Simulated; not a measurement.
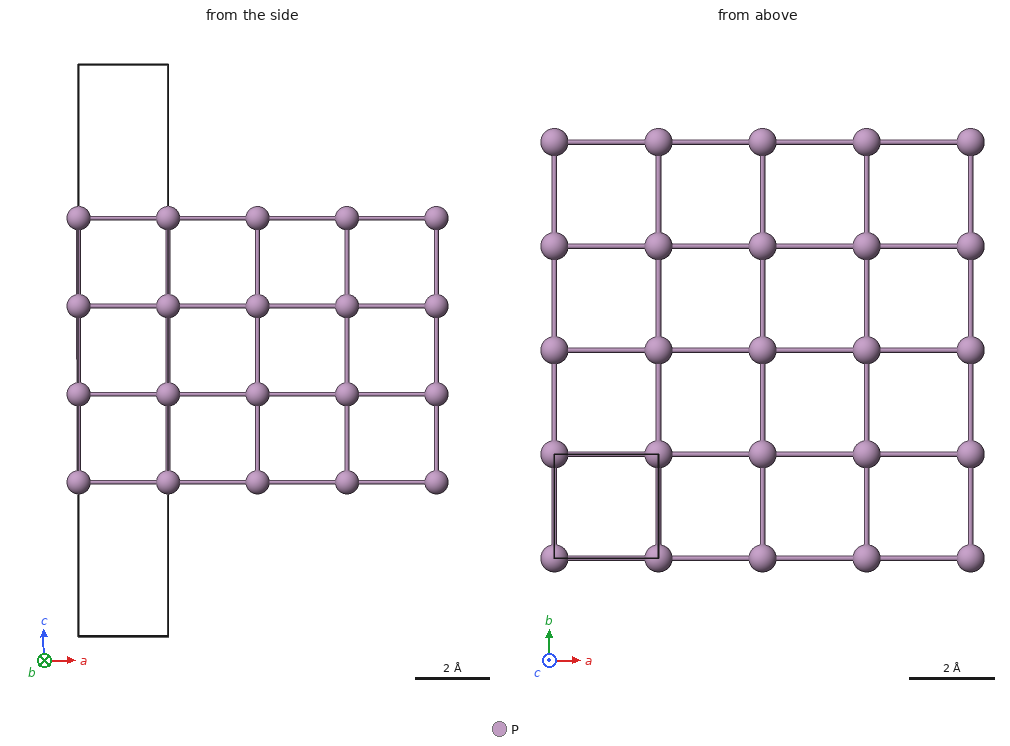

A ball-and-stick picture of a periodic slab, seen from the side and from above. The surface normal points up in side views; the box is the simulation cell. 4×4 cells are drawn in the plane, with atoms at the edges repeated.

The cell holds 4 P.

> How far does the slab extend along the normal?

About 7 Å from the lowest to the highest atom, with about 8 Å of vacuum to the next image.

> What layers make up the slab, from top to bottom?

Four planes: P / P / P / P.

Starting structure: a structure listed in the Materials Project. The crystal was then opened or pressed together across a cut. It was run through an electronic-structure code as a DFT input.

The r2SCAN single point behind this (4 atoms in its input) took 38 s on 2 threads of AMD EPYC 9R45 (Zen 5), with a peak memory of 1.7 GiB. The host was shared, so the time is rough. The program was a development build.
